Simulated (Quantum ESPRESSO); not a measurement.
**InSe: band-structure run (part 3 of 3)**

Continued. System: InSe (R3m, 4 atoms in the cell). Method: Kohn-Sham DFT of a periodic cell, LDA, GBRV 1.5 LDA, no spin polarisation (Quantum ESPRESSO 7.5); cutoff 761.92 eV, 8×8×8 k-mesh, fermi-dirac of 0.05 eV. The structure derives from an entry of the Crystallography Open Database.

Geometry of the input (Å; fractional positions):
```
2.0000  1.1547  8.4400
-2.0000  1.1547  8.4400
0.0000  -2.3094  8.4400
In 0.8886  0.8886  0.8886
In 0.0000  0.0000  0.0000
Se 0.1719  0.1719  0.1719
Se 0.3835  0.3835  0.3835
```

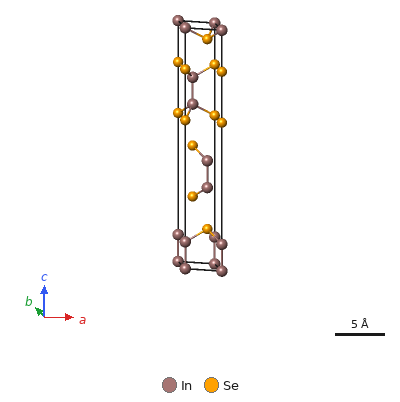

Figure 1. The input geometry (ball-and-stick view of the cell 3 times as large as that of the calculation, set on its symmetry axes, seen slightly off an axis). An atom can appear more than once, as a periodic image.

## Summary

| quantity | value |
| --- | --- |
| outcome | converged |
| space group (tolerance 0.01 Å) | R3m (160) |
| electrons treated | 38 |
| free energy | −4799.3315 eV |
| Fermi energy | 6.100 eV |
| gap on the k-point mesh | 0.20 eV |
| gap on the band path | 0.20 eV |
| pressure | −1.63 GPa |
| largest force (length of the vector) | 0.247 eV/Å |
| hardware | 2 threads of Intel Xeon (Granite Rapids), 176 GiB of memory available, shared host |
| wall time | 9.8 min (CPU time 20 min) |
| peak memory | 0.94 GiB |
